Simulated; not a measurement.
**Energy of Ti along an even scaling of the cell**

System: Ti (P6₃/mmc, 2 atoms in the cell).
Method: Kohn-Sham DFT of a periodic cell, HISS, built-in PAW, no spin polarisation.

The 7 runs differ only in the geometry, by an even scaling of the cell at fixed fractional positions. The structure derives from an entry of the Crystallography Open Database.

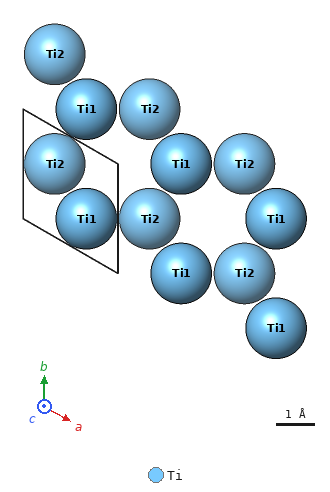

Figure 1. The structure of run 4 (spheres-only view of the cell of the calculation, repeated 3 × 2 × 1, along the c axis; atoms are numbered from 1 in the order of the input).

**Input of run 4**
```yaml
crystal:
  lattice:
    - [2.95, 0.0, 0.0]
    - [-1.475, 2.5547749412, 0.0]
    - [0.0, 0.0, 4.68]
  atoms:
    - { symbol: Ti, position: [0.6666666667, 0.3333333333, 0.75] }
    - { symbol: Ti, position: [0.3333333333, 0.6666666667, 0.25] }
hamiltonian:
  xc: hiss
  pseudopotentials: { kind: paw }
kpoints:
  mp_grid: { grid: [5, 5, 3] }
scf:
  occupations: { method: fermi_dirac, width: 0.05 }
  exx: { singularity: none }
output:
  forces: true
  stress: true
  eigenvalues: true
```

Command:
```bash
dft run input.yaml --threads 2 --pin off --max-ram 5632MiB --backend cpu --events-out ev --progress --plain --runs-dir out
```

Lattice vectors (Å) and fractional positions of run 4:
```
   2.950000    0.000000    0.000000
  -1.475000    2.554775    0.000000
   0.000000    0.000000    4.680000
Ti  0.666667  0.333333  0.750000
Ti  0.333333  0.666667  0.250000
```

Run 5 differs from it as follows:
```diff
-    - [2.95, 0.0, 0.0]
-    - [-1.475, 2.5547749412, 0.0]
-    - [0.0, 0.0, 4.68]
+    - [2.9695369932, 0.0, 0.0]
+    - [-1.4847684966, 2.5716944736, 0.0]
+    - [0.0, 0.0, 4.7109942807]
```

**Results, with one run withheld**

| run | volume per atom (Å³) | free energy per atom, from the lowest run given (meV) | pressure (GPa) |
| --- | --- | --- | --- |
| 1 | 16.577 | 5.40 | 3.91 |
| 2 | 16.930 | 0.00 | 1.00 |
| 3 | 17.283 | 0.83 | −1.73 |
| 4 | 17.636 | 7.43 | −4.22 |
| 5 | 17.988 | ? | ? |
| 6 | 18.341 | 35.85 | −8.55 |
| 7 | 18.694 | 56.74 | −10.41 |

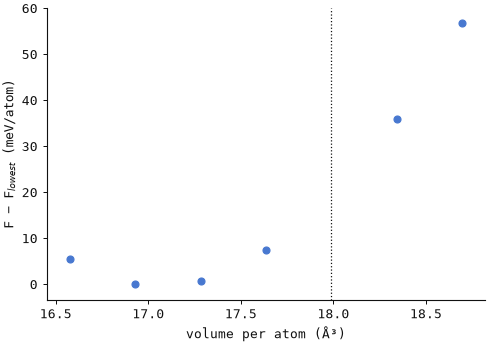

Figure 2. Free energy per atom of the runs given; the dotted line marks run 5.

What should run 5 give?

A cubic polynomial in V^(−2/3) (the Birch–Murnaghan form), fitted to the 6 runs given, misses them by at most 0.03 meV per atom. With x = V^(−2/3) − 0.14807 Å⁻², it reads F = 5.3585 − 4044 x + 7.1181e+05 x² − 1.0825e+06 x³ (meV per atom). At run 5 it gives 19.24 meV per atom, and the run itself gives 19.26. The slope of the fit gives a pressure −dF/dV of −6.48 GPa there, and the run prints −6.49 GPa. The fit has its minimum at 17.055 Å³ per atom, where V d²F/dV² gives 134 GPa. Cell shape and fractional positions are held, so this is the stiffness under even scaling; the relaxed bulk modulus wasn't computed.

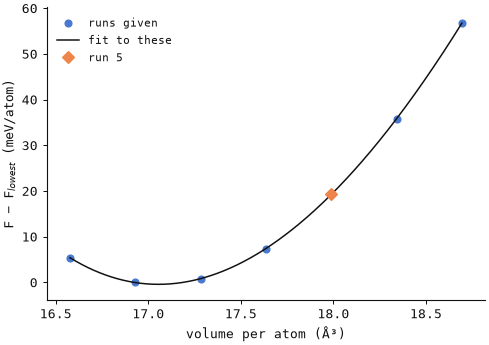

Figure 3. The fit and the withheld run.

**Output, shortened to warnings, some set-up lines, iterations and results (run 5)**
```
Warning: output.stress: scf.convergence.dr2_threshold = 1e-7 eV (the SCF's general default) is looser than the 2e-10 eV advised for a printed stress (1e-10 eV for each atom of the cell: 2). What an SCF threshold leaves in a stress goes as its square root, and in the free energy as the threshold itself, and one threshold admits the most on a small cell: of the crystals measured, under no hybrid …
Warning: output.stress: scf.exx.energy_threshold = 1e-6 eV is looser than the 2e-8 eV advised for a stress under a hybrid functional (1e-8 eV for each atom of the cell: 2). Every SCF of the exchange loop can meet its threshold on dr2 while the loop round them stops early: no threshold on dr2 bounds what that leaves in the stress. Set scf.exx.energy_threshold to 2e-8 eV or tighter. The threshold …
Basis set: ecut = 420 eV, 687 PW (Γ), exchange–correlation on 40×40×64 points (8 copies of the dense FFT grid, shifted against one another)
Symmetry: 24 space group operations
k-points: 10 of 75
Initial density: superposition of atomic densities (neutral atoms: chi_scale 0, normalization atom), corrected by the library's trained network
[...]
SCF iter   1: F=—  HF=-5001.131253 eV  |F-HF|=—  |Δ(HF+E_count)|=         —  Δρ=5.34e-3  dr2=5.51e-3  ethr=1.77e-3  ⟨swp⟩=4.8  Hψ=616  notcnv=0
SCF iter   2: F=—  HF=-5001.130071 eV  |F-HF|=—  |Δ(HF+E_count)|=   1.18e-3  Δρ=2.51e-3  dr2=1.51e-3  ethr=2.30e-5  ⟨swp⟩=3.0  Hψ=400  notcnv=0
SCF iter   3: F=—  HF=-5001.129892 eV  |F-HF|=—  |Δ(HF+E_count)|=   1.78e-4  Δρ=4.19e-4  dr2=3.92e-5  ethr=1.53e-7  ⟨swp⟩=4.0  Hψ=742  notcnv=0
SCF iter   4: F=—  HF=-5001.129888 eV  |F-HF|=—  |Δ(HF+E_count)|=   4.26e-6  Δρ=1.38e-4  dr2=5.44e-6  ethr=1.53e-7  ⟨swp⟩=4.0  Hψ=421  notcnv=0
SCF iter   5: F=—  HF=-5001.129887 eV  |F-HF|=—  |Δ(HF+E_count)|=   1.05e-6  Δρ=3.30e-5  dr2=2.05e-7  ethr=2.27e-8  ⟨swp⟩=4.1  Hψ=363  notcnv=0
[... 25 lines ...]
SCF 4 converged in 3 iterations: F = -4998.722984 eV  dr2 = 1.33e-9
SCF iter   1: F=—  HF=-4998.722984 eV  |F-HF|=—  |Δ(HF+E_count)|=         —  Δρ=2.38e-6  dr2=1.49e-9  ethr=8.14e-11  ⟨swp⟩=6.8  Hψ=462  notcnv=0
SCF iter   2: F=—  HF=-4998.722984 eV  |F-HF|=—  |Δ(HF+E_count)|=  5.09e-11  Δρ=1.07e-6  dr2=2.42e-10  ethr=5.84e-12  ⟨swp⟩=4.1  Hψ=356  notcnv=0  defer=2
SCF iter   3: F=-4998.722984 eV  HF=-4998.722984 eV  |F-HF|=6.37e-12  |Δ(HF+E_count)|=  7.91e-11  Δρ=2.25e-7  dr2=8.95e-12  ethr=1.00e-12  ⟨swp⟩=3.5  Hψ=340  notcnv=0
SCF 5 converged in 3 iterations: F = -4998.722984 eV  dr2 = 8.95e-12
  Residual-converged pass: ⟨swp⟩=4.0  Hψ=499  notcnv=0  max |occ|·‖R‖ = 9.3e-9 eV (tolerance 1.0e-8 eV)  dr2=9.33e-12  dr2_onsite=2.77e-12  max |Δocc| = 5.5e-13
hybrid outer 4: dexx = +1.531e-9 eV, tail = 1.28e-9 eV, Δε = 4.71e-5 eV (about 2.74e-4 eV left of the loop's levels), ΔF = 1.11e-16 eV/Å (tail 2.43e-16)
at 2 of the mixer's solves, all of them in the SCFs whose states led to this one, it left a direction of its history that read negative out of its fit and stepped the other way along it
hybrid SCF converged: 4 outer / 23 inner (+7 warm-up), last move |dexx| = 1.53e-9 eV, tail = 1.28e-9 eV
Stability not checked: this state was not tested for a lower state beside it, because the functional holds exact exchange (a hybrid, or Hartree-Fock), whose exchange loop this test does not read (fock_operator; see scf.lower_state_search)
Free energy (F): -4998.722984 eV
Frozen-core exchange: fock
Harris-Foulkes:  -4998.722984 eV  (|F-HF|=6.37e-12)
Internal energy: -4998.699732 eV  (E = F + TS)
E sigma→0 (E₀):  -4998.711358 eV
Entropy (-TS):   -0.023252 eV (-11.626 meV/atom)
Fermi energy:    13.123994 eV
--- Per-component energies (eV) ---
  E_band       = -415.407001
  E_kinetic    = 539.487137
  E_local      = -1634.278956  (includes V_loc(G=0)·N_el)
  E_nonlocal   = 7.165118
  E_hartree    = 659.705975
  E_xc         = -147.094889
  E_vxc        = -187.178314  (∫ρ·V_xc dr)
  E_exx        = -83.606822  (= α·E_x^exact, valence–valence)
  E_paw        = -2054.712780  (= ΣΔE_a)
  E_vpaw       = -292.800554  (= ΣTr[D̂ρ^β])
  E_aug_tail   = 0.000229  (compensation charges beyond the density's cutoff)
  E_ewald      = -2285.343698
  E_core_change = -0.021046  (= ΣΔE_core)
  E_smearing   = -0.023252  (= −TS)
  E_closure    = -0.000000  (closes the sum)
  Σ components = -4998.722984   (vs F -4998.722984, Δ=0.00e0)
--- Forces (eV/Å), atoms counted from 1 ---
  atom   1  Ti     0.00000000     0.00000000     0.00000000
  atom   2  Ti     0.00000000    -0.00000000     0.00000000
  max |Σ_I F_I| component: 1.85e-17 eV/Å
--- Stress (GPa, compression-positive) ---
       -5.367644       0.000000       0.000000
        0.000000      -5.367644       0.000000
        0.000000       0.000000      -8.729639
  P = ⅓ Tr σ = -6.4883 GPa (-64.883 kbar)
```

Notes on the run: the exchange loop's threshold is looser than advised for the stress; the SCF threshold is looser than advised for the printed stress. The k-point mesh may be coarse for a cell of this size, so the results may not be converged.

Time and hardware: 7 timed runs behind this (HISS single point; inputs of 2 atoms) needed 9.9 to 15 s of wall time each (median 12 s), on 2 threads of AMD EPYC 7B13 (Zen 3). The hosts were shared, so the times are rough. The program was a development build.
